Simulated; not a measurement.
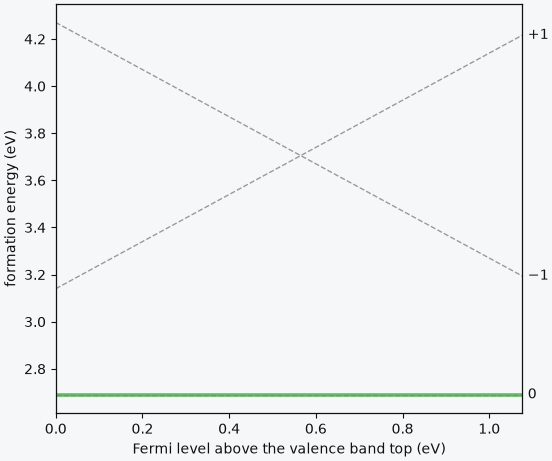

The figure shows the formation energy of each charge state against the Fermi level for substitution (removed P, added Sb) in BP. The thick line follows the lowest charge state; the axis spans the host's computed gap.

Starting cell:
```
CELL_PARAMETERS angstrom
3.19970 0.00000 0.00000
-1.59990 2.77110 0.00000
0.00000 0.00000 5.30560
ATOMIC_POSITIONS crystal
B 0.66667 0.33333 0.50040
B 0.33333 0.66667 0.00040
P 0.66667 0.33333 0.87460
P 0.33333 0.66667 0.37460
```

How it was computed, with an electronic-structure code: charge states of a point defect in a periodic supercell, each relaxed, energies over the elements' standard states with the Fermi level at the host's valence band top, point-charge and potential alignment terms added, no band filling term, levels over that top; plane waves with PAW datasets; energies extrapolated to zero smearing. Level: PBE, allowed.

- host atoms in supercell: 36
- wave cutoff: 420 eV
- k mesh: 2×2×2
- occupations: Gaussian
- smearing width: 0.01 eV
- k shift: (0.5, 0.5, 0.5) (mesh steps)
- start displacement: 0.05 Å
- defect kind: substitution
- removed element: P
- added element: Sb
- defect place: (0.6667, 0.3333, 0.8746) (fraction of the host cell vector)
- host gap: 1.076 eV
- static dielectric xx yy zz: (9.03, 9.03, 9.56)

> Where do the charge transition levels lie?

Of the charges run, 0 is the lowest at every Fermi level in the gap, so no transition level between them lies inside it.

> Which charge is stable in p-type, intrinsic and n-type conditions?

Of the charges run, the lowest is 0 at the valence band top, 0 at mid-gap and 0 at the conduction band bottom, 1.08 eV higher.

> What is the formation energy at mid-gap?

With the Fermi level at mid-gap the formation energy is 2.7 eV against the elements' standard states.

Caveats: a crossing between the sampled k points may be missed; bands overlap; charged cell in a neutralising background; coarse k mesh; fractional moment from partly filled bands; narrow smearing for a metal; random start near the defect, other minima possible; small supercell; starting moments lost.

Wall time of the runs with 36 atoms in the input: PBE single point, 3.5 s on 4 threads of Arm Neoverse V1; PBE relaxation (3 runs), 14 to 35 s each on 4 threads of Intel Xeon 6975P-C (Granite Rapids). Launch command: `dft run input.yaml --threads 4 --pin off --max-ram 10240MiB --backend cpu --events-out ev --progress --plain --runs-dir out`. This isn't a like-for-like benchmark. The machines were shared with other jobs. The program was a development build.
